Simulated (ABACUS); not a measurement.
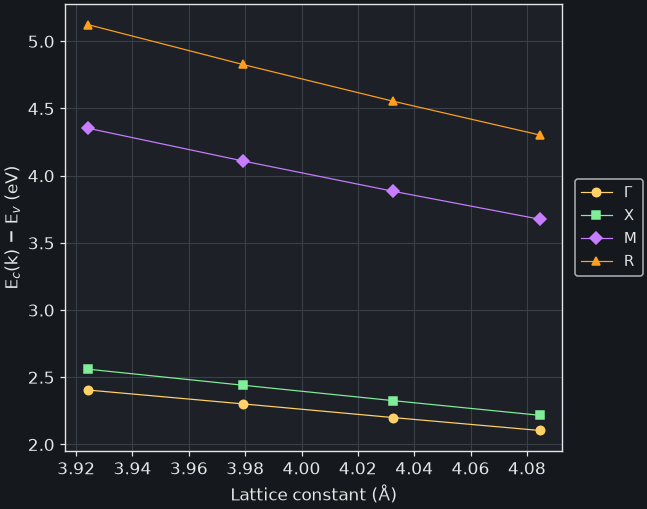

Lowest conduction level at each named k point, counted from the valence-band top at R.

System: cubic perovskite-type BaTiO$_{3}$, space group Pm-3m, 5 atoms in the cell. The cell is scaled uniformly. Method: r2SCAN, SG15 ONCV 1.2 PBE, no spin polarisation, no spin-orbit coupling, 4×4×4 k mesh, 1320 eV cutoff, Fermi-Dirac smearing of 0.05 eV (ABACUS).

Question: How does each level move from a = 3.924 Å to a = 4.085 Å?

Answer: Γ falls by 0.31 eV, X falls by 0.34 eV, M falls by 0.67 eV and R falls by 0.82 eV.

Question: What are the deformation potentials dE/d ln V?

Answer: Straight lines against ln V have slopes of −2.5 eV at Γ, −2.9 eV at X, −5.6 eV at M and −6.8 eV at R.

The values:
| cell | Γ (eV) | X (eV) | M (eV) | R (eV) |
| --- | --- | --- | --- | --- |
| a = 3.924 Å | 2.41 | 2.56 | 4.35 | 5.12 |
| a = 3.979 Å | 2.30 | 2.44 | 4.11 | 4.83 |
| a = 4.033 Å | 2.20 | 2.33 | 3.88 | 4.55 |
| a = 4.085 Å | 2.10 | 2.22 | 3.68 | 4.30 |

The potentials were made for another functional. LDA, GGA and most meta-GGA functionals understate gaps. BaTiO3 is cubic only at high temperature; at room temperature it is distorted. The lowest empty level at Γ is threefold here, not the s-like one.

Time and hardware: 4 timed runs behind this (r2SCAN equation of state; inputs of 5 atoms) took 35 to 60 s of wall time each, on 4 MPI ranks of Intel Xeon Platinum 8375C (Ice Lake). Launch command: `OMP_NUM_THREADS=1 mpirun -np 4 abacus > log`. The hosts were shared with other jobs, which can slow a run.
